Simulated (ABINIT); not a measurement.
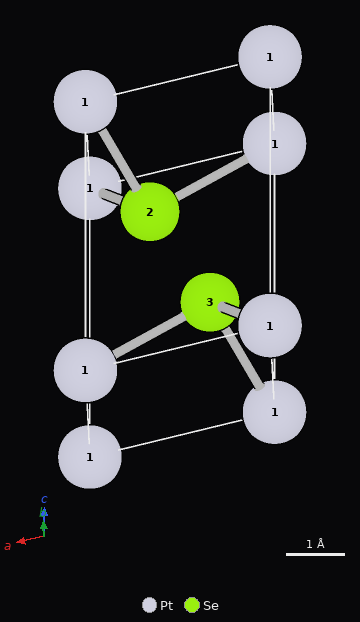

Fig. 1: The input geometry (ball-and-stick view of the cell of the calculation, seen at an oblique angle; atoms are numbered from 1 in the order of the input). An atom can appear more than once, as a periodic image.

**Optical-spectrum calculation of PtSe2 (part 1 of 2)**

The run: optical-spectrum calculation of PtSe2 (3 atoms in the cell). Method and program: Kohn-Sham DFT of a periodic cell, LDA, PseudoDojo NC SR LDA v0.4.1 standard, no spin polarisation (ABINIT 10.8.3).

The structure derives from an entry of the Crystallography Open Database.

The input:
```
# Datasets
ndtset 3

# Pseudopotentials
pp_dirpath "./"
pseudos "Pt.upf, Se.upf"

# Structure
acell 7.0373400881 7.0373400881 9.5657936429
rprim
     1.0000000000     0.0000000000     0.0000000000
    -0.5000000000     0.8660254038     0.0000000000
     0.0000000000     0.0000000000     1.0000000000
ntypat 2
znucl 78 34
natom 3
typat 1 2 2
xred
            0.0            0.0            0.0
            2/3            1/3            3/4
            1/3            2/3            1/4

# Plane-wave basis
ecut 43.0

# k points
ngkpt 8 8 6
nshiftk 1
shiftk 0.0 0.0 0.5
istwfk *1

# Exchange and correlation
ixc 7

# Bands and occupations
occopt 3
tsmear 0.05 eV

# SCF cycle
nstep 80

# Output
iomode 3
prteig 0
prtebands 0

# Dataset 1: ground state
nband1 30
tolvrs1 1.0e-12
prtden1 1
prtwf1 0
kptopt1 1

# Dataset 2: empty bands at fixed density
iscf2 -3
getden2 1
nband2 41
nbdbuf2 4
tolwfr2 1.0e-12
nstep2 120
prtden2 0
kptopt2 1

# Dataset 3: wave functions and velocity matrix elements in the full zone
optdriver3 8
wfk_task3 "wfk_optics_fullbz"
getwfk3 2
nband3 37
kptopt3 1
prtevk3 1
inclvkb3 2
```

File optic.abi:
```
&FILES
 ddkfile_1 = 'runo_DS3_1_EVK.nc',
 ddkfile_2 = 'runo_DS3_2_EVK.nc',
 ddkfile_3 = 'runo_DS3_3_EVK.nc',
 wfkfile = 'runo_DS3_WFK.nc'
/
&PARAMETERS
 broadening = 0.003675,
 domega = 0.002,
 maxomega = 0.8,
 scissor = 0.000000,
 tolerance = 0.002
/
&COMPUTATIONS
 num_lin_comp = 2,
 lin_comp = 11,33,
 num_nonlin_comp = 0
/
```

Launched with:
```bash
abinit run.abi > log 2>&1
optic optic.abi > optic.log 2>&1
```

The program's output:
```
.Version 10.8.3 of ABINIT
 DATASET    1 : space group P-3 m 1 (#164); Bravais hP (primitive hexag.)
================================================================================
 Values of the parameters that define the memory need for DATASET  1.
     intxc =       0    ionmov =       0      iscf =       7    lmnmax =       8
     lnmax =       8     mgfft =      60  mpssoang =       4    mqgrid =    3001
     natom =       3  nloc_mem =       1    nspden =       1   nspinor =       1
    nsppol =       1      nsym =      12    n1xccc =    2501    ntypat =       2
    occopt =       3   xclevel =       1
       mpw =        5548          nfft =      121500          nkpt =          45
================================================================================
================================================================================

 DATASET    2 : space group P-3 m 1 (#164); Bravais hP (primitive hexag.)
================================================================================
 Values of the parameters that define the memory need for DATASET  2.
     intxc =       0    ionmov =       0      iscf =      -3    lmnmax =       8
     lnmax =       8     mgfft =      60  mpssoang =       4    mqgrid =    3001
     natom =       3  nloc_mem =       1    nspden =       1   nspinor =       1
    nsppol =       1      nsym =      12    n1xccc =    2501    ntypat =       2
    occopt =       3   xclevel =       1
       mpw =        5548          nfft =      121500          nkpt =          45
================================================================================
================================================================================

 DATASET    3 : space group P-3 m 1 (#164); Bravais hP (primitive hexag.)
================================================================================
 Values of the parameters that define the memory need for DATASET  3.
     intxc =       0    ionmov =       0      iscf =       7    lmnmax =       8
     lnmax =       8     mgfft =      60  mpssoang =       4    mqgrid =    3001
     natom =       3  nloc_mem =       1    nspden =       1   nspinor =       1
    nsppol =       1      nsym =      12    n1xccc =    2501    ntypat =       2
    occopt =       3   xclevel =       1
       mpw =        5548          nfft =      121500          nkpt =          45
================================================================================
================================================================================

--------------------------------------------------------------------------------
------------- Echo of variables that govern the present computation ------------
--------------------------------------------------------------------------------
 -outvars: echo values of preprocessed input variables --------
            acell      7.0373400881E+00  7.0373400881E+00  9.5657936429E+00 Bohr
              amu      1.95080000E+02  7.89600000E+01
             ecut      4.30000000E+01 Hartree
           getden1          0
           getden2          1
           getden3          0
           getwfk1          0
           getwfk2          0
           getwfk3          2
             iscf1          7
             iscf2         -3
             iscf3          7
              ixc           7
           jdtset        1    2    3
         kptrlatt        8    0    0      0    8    0      0    0    6
          kptrlen      5.62987207E+01
            natom           3
            nband1         30
            nband2         41
            nband3         37
           nbdbuf1          0
           nbdbuf2          4
           nbdbuf3          0
           ndtset           3
            ngfft          45      45      60
             nkpt          45
            nstep1         80
            nstep2        120
            nstep3         80
             nsym          12
           ntypat           2
           occopt           3
        optdriver1          0
        optdriver2          0
        optdriver3          8
           prtden1          1
           prtden2          0
           prtden3          1
        prtebands           0
           prteig           0
           prtevk1          0
           prtevk2          0
           prtevk3          1
            prtwf1          0
            prtwf2          1
            prtwf3          1
            rprim      1.0000000000E+00  0.0000000000E+00  0.0000000000E+00
                      -5.0000000000E-01  8.6602540380E-01  0.0000000000E+00
                       0.0000000000E+00  0.0000000000E+00  1.0000000000E+00
           shiftk      0.00000000E+00  0.00000000E+00  5.00000000E-01
          spgroup         164
           tolvrs1     1.00000000E-12
           tolvrs2     0.00000000E+00
           tolvrs3     0.00000000E+00
           tolwfr1     0.00000000E+00
           tolwfr2     1.00000000E-12
           tolwfr3     0.00000000E+00
           tsmear      1.83746611E-03 Hartree
            typat      1  2  2
         wfk_task1          0
         wfk_task2          0
         wfk_task3          7
           xangst      0.0000000000E+00  0.0000000000E+00  0.0000000000E+00
                       1.8619999987E+00  1.0750262005E+00  3.7964999974E+00
                      -1.8852241504E-17  2.1500524010E+00  1.2654999991E+00
            xcart      0.0000000000E+00  0.0000000000E+00  0.0000000000E+00
                       3.5186700440E+00  2.0315050972E+00  7.1743452322E+00
                      -3.5625573303E-17  4.0630101943E+00  2.3914484107E+00
             xred      0.0000000000E+00  0.0000000000E+00  0.0000000000E+00
                       6.6666666667E-01  3.3333333333E-01  7.5000000000E-01
                       3.3333333333E-01  6.6666666667E-01  2.5000000000E-01
            znucl       78.00000   34.00000

================================================================================

 chkinp: Checking input parameters for consistency, jdtset=   1.

 chkinp: Checking input parameters for consistency, jdtset=   2.

 chkinp: Checking input parameters for consistency, jdtset=   3.

================================================================================
== DATASET  1 ==================================================================

--- !DatasetInfo
iteration_state: {dtset: 1, }
dimensions: {natom: 3, nkpt: 45, mband: 30, nsppol: 1, nspinor: 1, nspden: 1, mpw: 5548, }
cutoff_energies: {ecut:  43.0, pawecutdg:  -1.0, }
electrons: {nelect:   5.00000000E+01, charge:   0.00000000E+00, occopt:   3.00000000E+00, tsmear:   1.83746611E-03, }
meta: {optdriver: 0, ionmov: 0, optcell: 0, iscf: 7, paral_kgb: 0, }
...

 Exchange-correlation functional for the present dataset will be:
  LDA: Perdew-Wang 92 LSD fit to Ceperley-Alder data - ixc=7
  J.P.Perdew and Y.Wang, PRB 45, 13244 (1992)

 Real(R)+Recip(G) space primitive vectors, cartesian coordinates (Bohr,Bohr^-1):
 R(1)=  7.0373401  0.0000000  0.0000000  G(1)=  0.1420991  0.0820410  0.0000000
 R(2)= -3.5186700  6.0945153  0.0000000  G(2)=  0.0000000  0.1640820  0.0000000
 R(3)=  0.0000000  0.0000000  9.5657936  G(3)=  0.0000000  0.0000000  0.1045392
 Unit cell volume ucvol=  4.1026901E+02 bohr^3
 Angles (23,13,12)=  9.00000000E+01  9.00000000E+01  1.20000000E+02 degrees

 getcut: wavevector=  0.0000  0.0000  0.0000  ngfft=  45  45  60
         ecut(hartree)=     43.000   => boxcut(ratio)=   2.11809

--- Pseudopotential description ------------------------------------------------
- pspini: atom type   1  psp file is ./Pt.upf
  78.00000  18.00000  180309                  znucl, zion, pspdat
12 -1012 3 -1 1340                            pspcod,pspxc,lmax,lloc,mmax
     nproj     2     2     2     2

- pspini: atom type   2  psp file is ./Se.upf
  34.00000  16.00000  180309                  znucl, zion, pspdat
12 -1012 2 -1 1198                            pspcod,pspxc,lmax,lloc,mmax
     nproj     2     2     2     0

   4.16434174E+03                                ecore*ucvol(ha*bohr**3)
--------------------------------------------------------------------------------

================================================================================

--- !BeginCycle
iteration_state: {dtset: 1, }
solver: {iscf: 7, nstep: 80, nline: 4, wfoptalg: 0, }
tolerances: {tolvrs: 1.00E-12, }
...

     iter   Etot(hartree)      deltaE(h)  residm     vres2
 ETOT  1  -371.94797668490    -3.719E+02 1.962E+00 1.979E+03
 ETOT  2  -372.46505315078    -5.171E-01 3.775E-02 6.262E+03
 ETOT  3  -373.07528508926    -6.102E-01 2.581E-02 2.217E+02
 ETOT  4  -373.09028034120    -1.500E-02 7.204E-03 6.358E+01
 ETOT  5  -373.09482957684    -4.549E-03 2.321E-03 8.349E+00
 ETOT  6  -373.09560944268    -7.799E-04 4.442E-03 1.427E-01
 ETOT  7  -373.09561673847    -7.296E-06 9.547E-04 7.445E-02
 ETOT  8  -373.09562274989    -6.011E-06 1.872E-03 4.041E-06
 ETOT  9  -373.09562275125    -1.359E-09 3.354E-04 8.366E-07
 ETOT 10  -373.09562275127    -2.791E-11 6.202E-04 1.057E-07
 ETOT 11  -373.09562275129    -1.768E-11 1.858E-04 3.515E-09
 ETOT 12  -373.09562275129     5.912E-12 2.009E-04 2.905E-11
 ETOT 13  -373.09562275129    -7.844E-12 2.059E-04 3.339E-13

 At SCF step   13       vres2   =  3.34E-13 < tolvrs=  1.00E-12 =>converged.

 Cartesian components of stress tensor (hartree/bohr^3)
  sigma(1 1)=  5.24616307E-06  sigma(3 2)=  0.00000000E+00
  sigma(2 2)=  5.24616218E-06  sigma(3 1)=  0.00000000E+00
  sigma(3 3)=  4.77499653E-05  sigma(2 1)=  0.00000000E+00

--- !ResultsGS
iteration_state: {dtset: 1, }
comment   : Summary of ground state results
lattice_vectors:
- [  7.0373401,   0.0000000,   0.0000000, ]
- [ -3.5186700,   6.0945153,   0.0000000, ]
- [  0.0000000,   0.0000000,   9.5657936, ]
lattice_lengths: [   7.03734,    7.03734,    9.56579, ]
lattice_angles: [ 90.000,  90.000, 120.000, ] # degrees, (23, 13, 12)
lattice_volume:   4.1026901E+02
convergence: {deltae: -7.844E-12, res2:  3.339E-13, residm:  2.059E-04, diffor: null, }
etotal    :  -3.73095623E+02
entropy   :   0.00000000E+00
fermie    :   2.92494931E-01
cartesian_stress_tensor: # hartree/bohr^3
- [  5.24616307E-06,   0.00000000E+00,   0.00000000E+00, ]
- [  0.00000000E+00,   5.24616218E-06,   0.00000000E+00, ]
- [  0.00000000E+00,   0.00000000E+00,   4.77499653E-05, ]
pressure_GPa:  -5.7118E-01
xred      :
- [  0.0000E+00,   0.0000E+00,   0.0000E+00, Pt]
- [  6.6667E-01,   3.3333E-01,   7.5000E-01, Se]
- [  3.3333E-01,   6.6667E-01,   2.5000E-01, Se]
cartesian_forces: # hartree/bohr
- [ -0.00000000E+00,   4.71268799E-28,  -0.00000000E+00, ]
- [  6.12196129E-28,  -1.29598920E-27,  -2.94597022E-03, ]
- [ -6.12196129E-28,   8.24720399E-28,   2.94597022E-03, ]
force_length_stats: {min:   4.71268799E-28, max:   2.94597022E-03, mean:   1.96398014E-03, }
...

 Integrated electronic density in atomic spheres:
 ------------------------------------------------
 Atom  Sphere_radius  Integrated_density
    1        2.00000         14.49785668
    2        2.00000         13.21632937
    3        2.00000         13.21632937
================================================================================

 ----iterations are completed or convergence reached----
```
